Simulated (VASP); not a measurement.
## Mo₃Si: geometry relaxation (part 3 of 3)

The same run, continued: Mo₃Si (Pm-3n, 8 atoms in the cell); Kohn-Sham DFT of a periodic cell, PBE, VASP PAW PBE potentials, recommended, no spin polarisation (VASP 6.6.1); cutoff 600 eV, 8×8×8 k-mesh, methfessel-paxton of 0.1 eV. The structure derives from an entry of the Crystallography Open Database.

Geometry of the input (Å; fractional positions):
```
4.8890  0.0000  0.0000
0.0000  4.8890  0.0000
0.0000  0.0000  4.8890
Si 0.0000  0.0000  0.0000
Si 0.5000  0.5000  0.5000
Mo 0.2500  0.0000  0.5000
Mo 0.5000  0.7500  0.0000
Mo 0.7500  0.0000  0.5000
Mo 0.5000  0.2500  0.0000
Mo 0.0000  0.5000  0.7500
Mo 0.0000  0.5000  0.2500
```

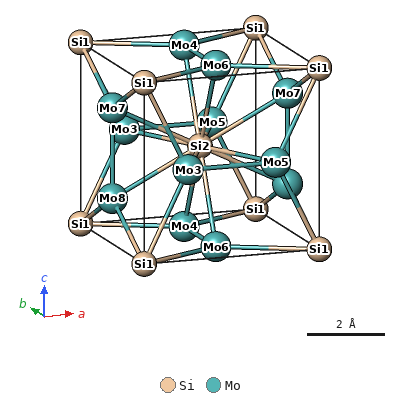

Figure 1. The starting structure (ball-and-stick view of the cell of the calculation, seen slightly off an axis; atoms are numbered from 1 in the order of the input).

## Key numbers

```csv
quantity,value
outcome,converged
space group (tolerance 0.01 Å),Pm-3n (223)
electrons treated,92
free energy,−78.9850 eV
Fermi energy,12.590 eV
gap on the k-point mesh,none (metallic)
pressure,−0.02 GPa
final volume,118.30 Å³
largest force (length of the vector) at the end,under 0.001 eV/Å
final cell,"a = 4.909 Å, b = 4.909 Å, c = 4.909 Å, α = 90.00°, β = 90.00°, γ = 90.00°"
hardware,"2 threads of Intel Xeon (Granite Rapids), 192 GiB of memory available, shared host"
wall time,3 min (CPU time 6 min)
peak memory,0.36 GiB
```
